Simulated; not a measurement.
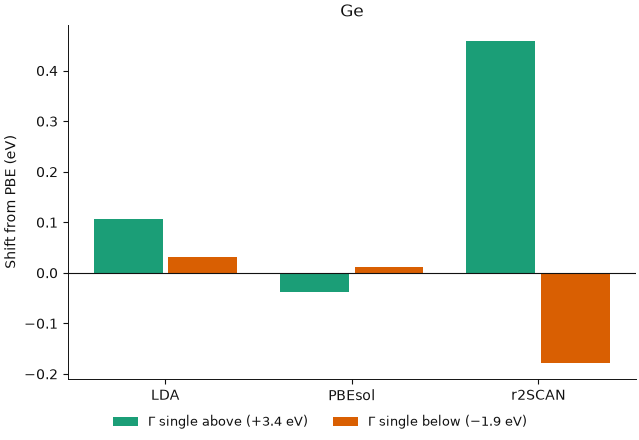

Levels near the Fermi level of Ge, space group Imma, 2 atoms in the primitive cell (a = 3.91 Å, b = 3.91 Å, c = 3.91 Å, α = 100.77°, β = 94.74°, γ = 136.93°), a metal, by four methods on one cell, as shifts from PBE. Each level is counted from the Fermi level of its run and named by k point, degeneracy (spin aside) and side; the legend gives its PBE energy.

> Which method departs most from PBE, and how?

r2SCAN: it moves Γ single above by +0.46 eV and Γ single below by −0.18 eV. At these levels the other methods stay within 0.11 eV of PBE.

| method | Γ single above (eV) | Γ single below (eV) |
| --- | --- | --- |
| LDA | 3.55 | −1.89 |
| PBE | 3.44 | −1.93 |
| PBEsol | 3.40 | −1.91 |
| r2SCAN | 3.90 | −2.10 |

Settings. LDA: all-electron LAPW, 11×11×11 k mesh, Fermi-Dirac smearing of 0.05 eV. PBE: all-electron LAPW, 11×11×11 k mesh, Gaussian smearing of 0.05 eV. PBEsol: all-electron LAPW, 11×11×11 k mesh, Fermi-Dirac smearing of 0.05 eV. r2SCAN: all-electron LAPW, 11×11×11 k mesh, Fermi-Dirac smearing of 0.05 eV. No run carries moments or holds spin-orbit coupling.

This isn't the form of Ge at room conditions, which is diamond. The Fermi levels are those of this mesh and smearing.

Wall time of the runs with 2 atoms in the input: PBEsol single point, 21 s; LDA single point, 21 s; r2SCAN single point, 24 s; PBE single point, 36 s. They ran on one thread of Intel Xeon 6975P-C (Granite Rapids) or Intel Xeon at 2.7 GHz. This isn't a like-for-like benchmark. The hosts were shared, and the program was a development build.
